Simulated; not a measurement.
Au: several calculations on one system

**1. Relaxation**

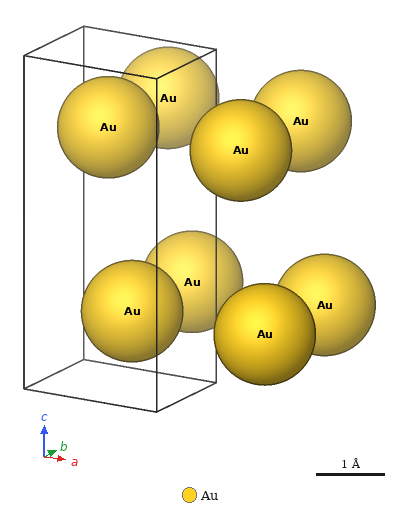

Solid Au (set up in Cmcm), before the relaxation. Style: spheres-only. Shown: the cell of the calculation, repeated 2 × 2 × 1 with one cell outlined, slightly off an axis.

Case: volume × 1.10, shape and atoms relaxed.

Computed with an electronic-structure code, DFT PBEsol, scalar-relativistic, plane waves, PAW.

Input file:
```yaml
crystal:
  lattice:
    - [1.4491659405, -2.6019113625, 0.0]
    - [1.4491659405, 2.6019113625, 0.0]
    - [0.0, 0.0, 4.9704086974]
  atoms:
    - { symbol: Au, position: [0.6641347418, 0.3358652582, 0.25] }
    - { symbol: Au, position: [0.3358652582, 0.6641347418, 0.75] }
basis:
  ecutwfc: 420
kpoints:
  mp_grid: { grid: [16, 16, 10] }
hamiltonian:
  xc: pbesol
scf:
  occupations: { method: gaussian, width: 0.1 }
output:
  forces: true
  stress: true
  eigenvalues: true
relax:
  adjacent_minimum: "off"
  f_tol: 0.01
  max_steps: 30
  cell: { stress_tol: 0.1, fix: [volume] }
```

Command:
```bash
dft run input.yaml --threads 1 --pin off --max-ram 2560MiB --backend cpu --events-out ev --progress --plain --runs-dir out
```

> Predict the outcome.

Over 2 accepted moves (3 points after the start) the energy falls by 0.3 meV per cell of the calculation. Largest force component: 0.005 eV/Å at the start, 0.0017 eV/Å at the end. The pressure goes from −12.37 to −12.29 GPa. At 1 point the geometry stayed and the basis and grid were re-selected for the new cell (energy shift of less than 0.05 meV per cell of the calculation at most each time). The largest moves relative to the cell, 0.009 Å, are those of Au1 and Au2. Au1 goes along [1 −1 0]. The drawn cell changes at constant volume: a = b unchanged at 2.978 Å, c 4.970 → 4.990 Å (+0.4 %), γ 121.8° → 122.1°. Near-neighbour distances that change, for instance: Au1–Au2 3.016 → 3.036 Å, Au1–Au1 2.898 → 2.883 Å. The space group stays Cmcm (No. 63).

History of the run:

```tsv
step	E − E(0), meV/atom	largest force component, eV/Å	pressure, GPa	note
0	0.00	0.0050	-12.37	
1	-0.13	0.0044	-12.33	
2	-0.17	0.0017	-12.29	
3	-0.17	0.0017	-12.29	same geometry, new basis
```

**2. Relaxation**

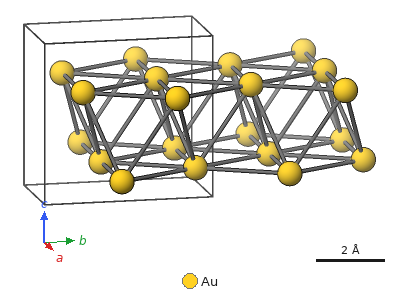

Solid Au (set up in Cmcm), before the relaxation. The picture is a ball-and-stick view of the conventional cell (2 times the calculation's cell), repeated 2 × 2 × 1 with one cell outlined, seen slightly off an axis. Lengths and directions refer to the drawn axes.

Method: DFT PBEsol, scalar-relativistic, plane waves, PAW.

Input
```yaml
crystal:
  lattice:
    - [1.411309965, -2.555933025, 0.0]
    - [1.411309965, 2.555933025, 0.0]
    - [0.0, 0.0, 4.89316961]
  atoms:
    - { symbol: Au, position: [0.66532797, 0.33467203, 0.25] }
    - { symbol: Au, position: [0.33467203, 0.66532797, 0.75] }
basis:
  ecutwfc: 420
kpoints:
  mp_grid: { grid: [16, 16, 10] }
hamiltonian:
  xc: pbesol
scf:
  occupations: { method: gaussian, width: 0.1 }
output:
  forces: true
  stress: true
  eigenvalues: true
relax:
  adjacent_minimum: "off"
  f_tol: 0.005
  max_steps: 80
  cell: { stress_tol: 0.05 }
```

Run as
```bash
dft run input.yaml --threads 1 --pin off --max-ram 2560MiB --backend cpu --events-out ev --progress --plain --runs-dir out
```

Q: Predict the outcome.

A: The largest moves relative to the cell, 0.007 Å, are those of Au1 and Au2. Au2 goes along −b. The drawn cell changes as follows: a 2.823 → 2.820 Å (−0.1 %), b 5.112 → 5.034 Å (−1.5 %), c 4.893 → 4.801 Å (−1.9 %); the volume changes by −3.5 %. Among the contacts that change: Au1–Au2 2.974 → 2.913 Å, Au1–Au2 (another image) 2.954 → 2.916 Å, Au1–Au1 2.920 → 2.885 Å. The space group stays Cmcm (No. 63). The energy falls by 11.5 meV per atom in 3 accepted moves (5 points after the start). Largest force component: 0.0081 eV/Å at the start, 0.0016 eV/Å at the end. Pressure: −5.26 GPa at the start and 0.02 GPa at the end. The line search rejected the trial step at point 1 of the run, counted from 0. At 1 point the geometry stayed and the basis and grid were re-selected for the new cell (energy shift of 0.2 meV per atom at most each time).

History of the run:

```
step  E − E(0), meV/atom  largest force component, eV/Å  pressure, GPa  volume, Å³/atom                      note
   0                0.00                         0.0081          -5.26           17.651                          
   1               49.85                         0.0010          16.85           15.754                  rejected
   2              -11.03                         0.0103          -0.98           17.148                          
   3              -11.67                         0.0028          -0.02           17.042                          
   4              -11.68                         0.0017           0.01           17.038                          
   5              -11.50                         0.0016           0.02           17.038  same geometry, new basis
```

The end point in the same view:

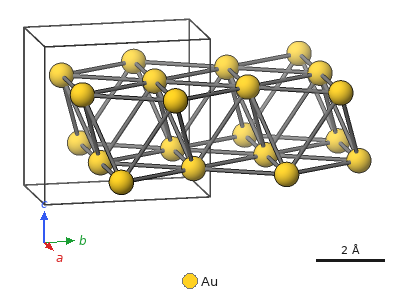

**3. A change**

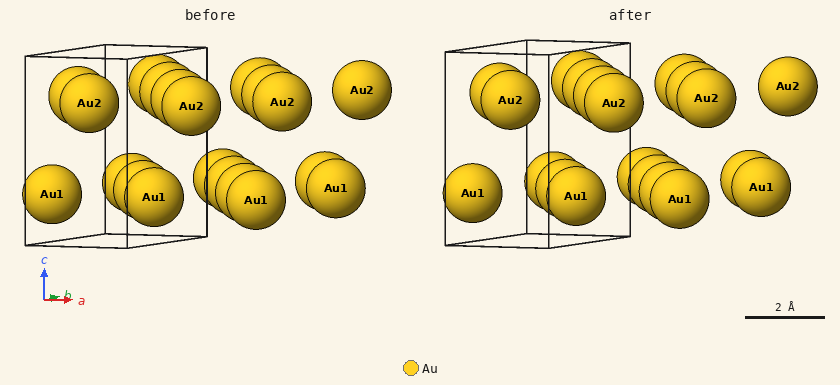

Left: crystalline Au (set up in Cmcm). Right: the same structure after one change, at the same scale. The picture is a spheres-only view of the conventional cell (2 times the calculation's cell), repeated 2 × 2 × 1 with one cell outlined, seen from a free direction. Lengths and directions refer to the drawn axes.

These are results of DFT PBEsol, scalar-relativistic, plane waves, PAW, not measurements. Set-up: plane-wave cutoff 420 eV; k-point mesh 16 × 16 × 10; occupations gaussian; smearing width 0.1 eV; no spin polarisation.

Question: What distinguishes the right structure from the left one?

Answer: The volume is changed by +6.0 %. The cell's shape and the atoms are relaxed at that volume.

Question: What does the change do?

Answer: The volume changes by +6.0 %, with a 2.820 → 2.863 Å (+1.5 %), b 5.034 → 5.140 Å (+2.1 %), c 4.801 → 4.909 Å (+2.3 %). No atom moves by more than 0.005 Å relative to the cell. Near-neighbour distances before and after: Au–Au 2.915 → 2.975 to 2.979 Å, Au–Au 2.885 → 2.942 Å, Au–Au 2.820 → 2.863 Å. The space group stays Cmcm (No. 63). It costs 28.5 meV per atom. Pressure: 0.0 GPa before, −8.4 GPa after.

Wall time of the runs with 2 atoms in the input: PBEsol cell relaxation, 60 s on one thread of AMD EPYC 7R13 (Zen 3); PBEsol fixed-volume relaxation (2 runs), 1.8 to 2.6 min each on one thread of Intel Xeon at 2.5 GHz (Skylake/Cascade Lake). This isn't a like-for-like benchmark. The hosts were shared, and the program was a development build.
